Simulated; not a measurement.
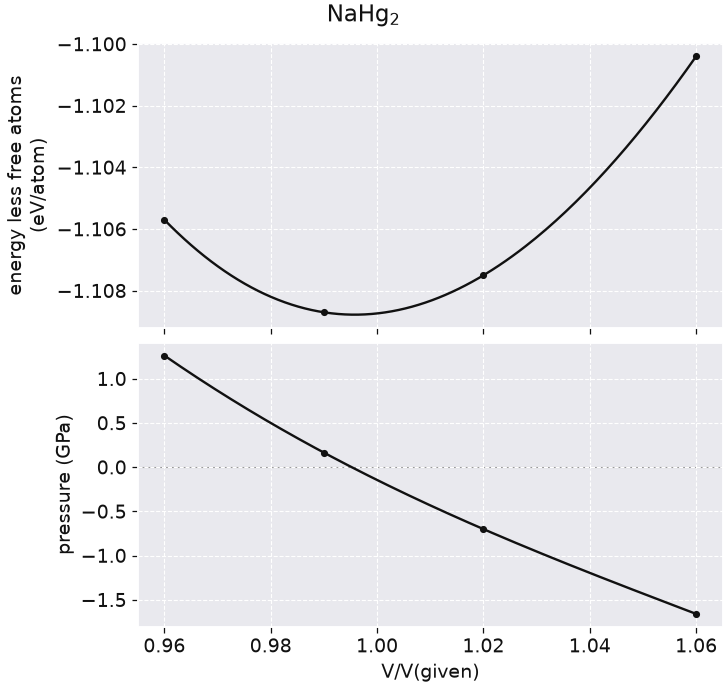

Computed with an electronic-structure code: periodic Kohn-Sham DFT of a crystal at fixed atoms, scaled to the stated factor times the given cell; pressure positive in compression, energy less spherical unpolarised free atoms. Level: PBEsol, no spin-orbit coupling.

method all-electron LAPW; relativity scalar; k mesh 8×8×10; occupations Fermi–Dirac; smearing width 0.05 eV; basis error target 1 (meV/atom); nucleus Gaussian.

Structure:
```xyz
3
Lattice="5.0290 0.0000 0.0000 -2.5145 4.3552 0.0000 0.0000 0.0000 3.2304" Properties=species:S:1:pos:R:3 pbc="T T T"
Na    0.0000    0.0000    0.0000
Hg    0.0000    2.9035    1.6152
Hg    2.5145    1.4517    1.6152
```

Figure. Energy less free atoms and pressure against V/V(given) for NaHg₂, space group P6/mmm (No. 191).

V(given) is 23.58 Å³/atom.

The energy less free atoms is −1.1057 eV/atom at V/V(given) 0.96 and −1.1004 eV/atom at 1.06; the lowest computed point is at V/V(given) 0.99 (−1.1087 eV/atom), and no other minimum shows. The pressure falls from 1.262 GPa at V/V(given) 0.96 to −1.660 GPa at 1.06, and changes sign near 1.00.

Note: no spin-orbit coupling on heavy atoms; the atomic fractions, and in a volume scan the shape, are frozen while scaling, which makes layered, chain and framework solids too stiff.

One of the inputs:
```
crystal:
  lattice:
    - [5.0623048411, 0.0, 0.0]
    - [-2.5311524206, 4.3840845942, 0.0]
    - [0.0, 0.0, 3.251794001]
  atoms:
    - { symbol: Na, position: [0.0, 0.0, 0.0] }
    - { symbol: Hg, position: [0.3333333333, 0.6666666667, 0.5] }
    - { symbol: Hg, position: [0.6666666667, 0.3333333333, 0.5] }
kpoints:
  mp_grid: { grid: [8, 8, 10] }
  band_path:
    path:
      - [0.0, 0.0, 0.0]
      - [0.5, 0.0, 0.0]
      - [0.3333333333, 0.3333333333, 0.0]
      - [0.0, 0.0, 0.0]
      - [0.0, 0.0, 0.5]
      - [0.5, 0.0, 0.5]
      - [0.3333333333, 0.3333333333, 0.5]
      - [0.0, 0.0, 0.5]
      - [0.5, 0.0, 0.5]
    npoints: 5
scf:
  occupations: { method: fermi_dirac, width: 0.05 }
hamiltonian:
  xc: pbesol
  pseudopotentials: { kind: all_electron, lapw: { basis_error: 0.001 } }
output:
  forces: true
  stress: true
  eigenvalues: true
```

Run as:
```bash
dft run input.yaml --threads 1 --pin off --max-ram 4096MiB --backend cpu --events-out ev --progress --plain --runs-dir out
```

Cost: 4 timed runs behind this (inputs of 3 atoms) took 56 to 68 s of wall time each, on one thread of Arm Neoverse V1. The hosts were shared, and the program was a development build.
